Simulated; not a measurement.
The input:

```
crystal:
  lattice:
    - [0.0, 5.70516, 0.0]
    - [5.70516, 0.0, 0.0]
    - [2.85258, 2.85258, -4.431492]
  atoms:
    - { symbol: P, position: [0.75, 0.25, 0.5] }
    - { symbol: Li, position: [0.5, 0.5, 0.0] }
    - { symbol: S, position: [0.412, 0.9223, 0.7304] }
    - { symbol: S, position: [0.0777, 0.1424, 0.2696] }
    - { symbol: S, position: [0.8576, 0.3473, 0.7304] }
    - { symbol: S, position: [0.6527, 0.588, 0.2696] }
    - { symbol: Zn, position: [0.0, 0.0, 0.0] }
  symmetry: { tolerance: 0.0003 }
kpoints:
  mp_grid: { grid: [6, 6, 6], shift: [0, 0, 0] }
  band_path:
    path:
      - [0.0, 0.0, 0.0]
      - [0.5, -0.5, 0.0]
      - [0.5, -0.5, 0.25]
      - [0.0, -0.5, 0.0]
      - [0.0, 0.0, 0.0]
      - [0.0, 0.0, 0.5]
      - [0.0, -0.292821, 0.3535895]
    npoints: 8
magnetization:
  spin_polarized: false
scf:
  occupations: { method: fermi_dirac }
  lower_state_search: "off"
  max_iter: 200
hamiltonian:
  pseudopotentials: { kind: paw }
  xc: pbesol
basis:
  ecutwfc: 420
  fft_grid_basis: typed
output:
  forces: true
  stress: true
  eigenvalues: true
  bader: true
  populations: true
  elf: true
  write_potential: true
  volumetric_format: npy
  dos:
    e_range: [-12, 8]
    de: 0.05
    projected: { site_lists: { Li: [Li], P: [P], S: [S], Zn: [Zn] } }
checkpoint:
  read: saved_state
```

Predict the main features of the band structure. The path is Γ–X–P–N–Γ–M–S.

The material is gapped. The gap along this path is 2.67 eV and indirect, from the valence-band top at X to the conduction-band bottom at M; the smallest direct gap is 3.12 eV, between M and S. The top valence level at X is a single band, not degenerate (spin aside). The top valence band spans 0.9 eV and the lowest conduction band 0.9 eV. The direct gaps are 3.81 eV at N, 3.65 eV at Γ and 3.34 eV at P.

The atoms aren't at rest in this cell (largest force 0.4 eV/Å), so the relaxed material can differ.

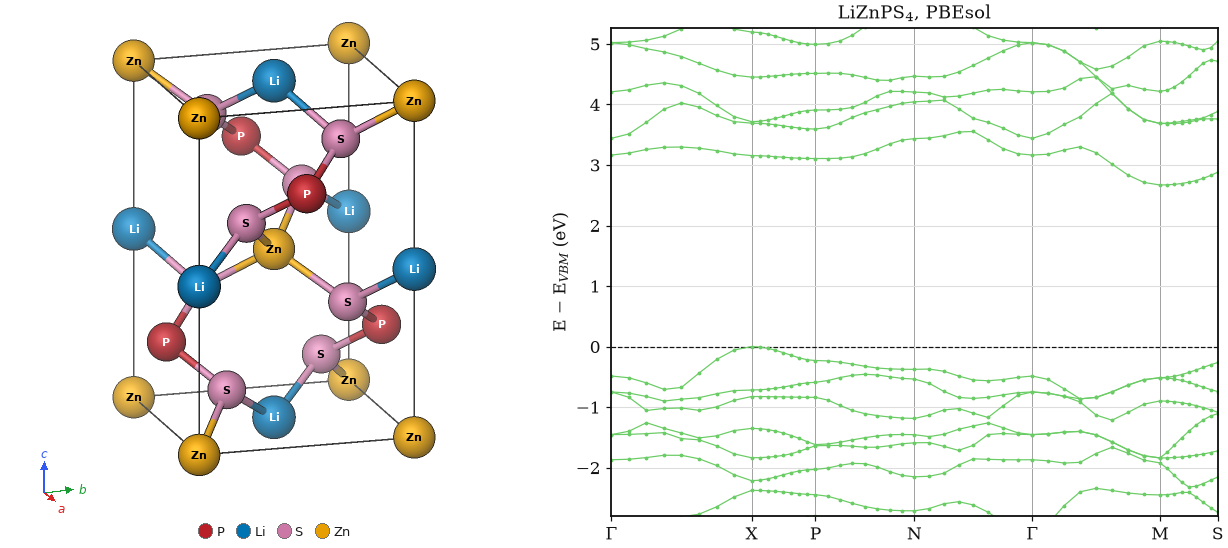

Band structure, beside the structure. Energies are counted from the top of the valence band. The path runs straight from each named point to the next.

The run behind this (7 atoms in its input) needed 70 s of wall time on one thread (processor not recorded). The program was a development build.
